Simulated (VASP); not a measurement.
## Electronic structure of Sr3SnO in real space

```cif
data_structure
_symmetry_space_group_name_H-M 'P 1'
_symmetry_Int_Tables_number 1
_cell_length_a 5.1200
_cell_length_b 5.1200
_cell_length_c 5.1200
_cell_angle_alpha 90.000
_cell_angle_beta 90.000
_cell_angle_gamma 90.000
_cell_volume 134.22
loop_
_atom_site_label
_atom_site_type_symbol
_atom_site_fract_x
_atom_site_fract_y
_atom_site_fract_z
_atom_site_occupancy
Sn1 Sn 0.99944 0.00305 0.98282 1
Sr1 Sr 0.50810 0.50571 0.99869 1
Sr2 Sr 0.50033 0.99340 0.49873 1
Sr3 Sr 0.00070 0.49663 0.50116 1
O1 O 0.50395 0.50522 0.50031 1
```

Space group P1; changed on purpose from its base cell (atoms moved at random by about 0.05 A).

Computed with VASP, Kohn-Sham DFT of a periodic cell, PBE, VASP PAW PBE potentials, recommended.

Core electrons are frozen (PAW), and the valence fields are smoothed inside the atomic spheres.

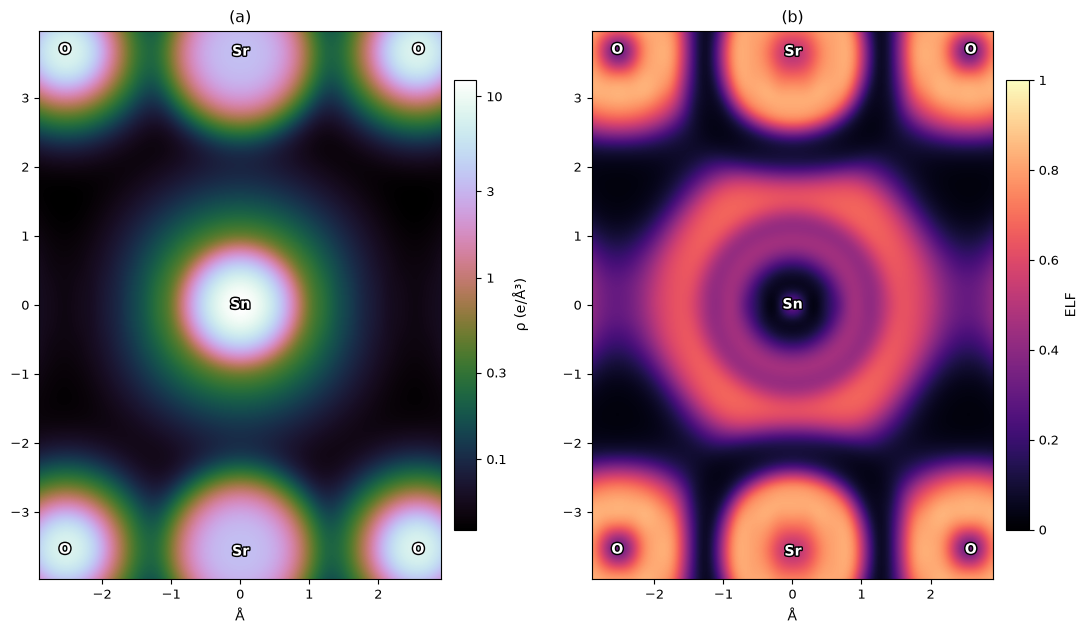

Figure 1. (a) valence pseudo-density; (b) electron localisation function on the (011̄) plane of the conventional cell.

**Interpret the plot.**

The plane passes through Sn, Sr and O nuclei.
Sr–O (2.54 Å): ρ is about 0.25 e/Å³ halfway; the ELF is about 0.10 at the midpoint; a closed-shell, largely ionic contact.
Sr–Sn (3.58 Å): ρ at the midpoint is about 0.11 e/Å³; the ELF peaks at about 0.60 in the valence shell of Sn, 1.5 Å from its nucleus, and drops to about 0.10 between the two atoms.
Sr–Sn (3.66 Å): ρ at the midpoint is about 0.1 e/Å³; the ELF peaks at about 0.60 in the valence shell of Sn, 1.6 Å from its nucleus, and drops to about 0.10 between the two atoms.
Between the atoms the lowest density in this plane is 0.04 e/Å³.
The features right at Sr lie inside the PAW spheres, where the map follows smoothed inner orbitals and isn't to be read closely.

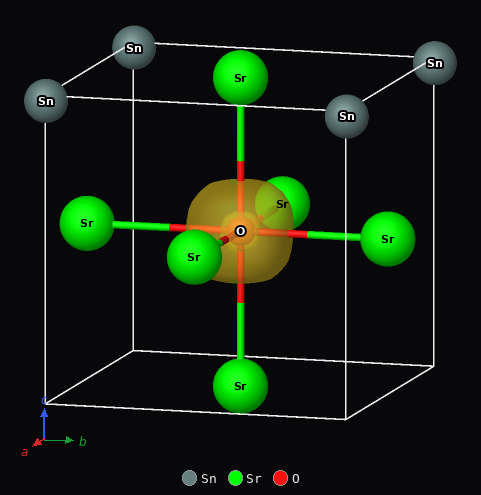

Figure 2. Isosurface of the electron localisation function at 0.7 (yellow), seen slightly off an axis. Only the valence region is drawn (cores and ρ < 0.01 e/Å³ removed). Sticks mark near contacts.

**Identify the bonds, lone pairs and shells in this picture.**

The surface consists of one region wrapped around O (its valence shell), counted in one cell of 5 atoms. Regions shared between cells count once. Along the contacts the grid gives the following. Sr–O (2.50 Å): the ELF is about 0.10 at the midpoint (a largely ionic contact). Sr–Sn (3.53 Å): the ELF peaks at about 0.60 in the valence shell of Sn, 1.5 Å from its nucleus, and drops to about 0.10 between the two atoms.

Run time: the PBE single point behind this (5 atoms in its input) took 3.4 min (wall time) on one MPI rank of AMD EPYC 9R45 (Zen 5). Launch command: `mpirun -np 1 vasp_std > vasp.out`. The host was shared with other jobs.
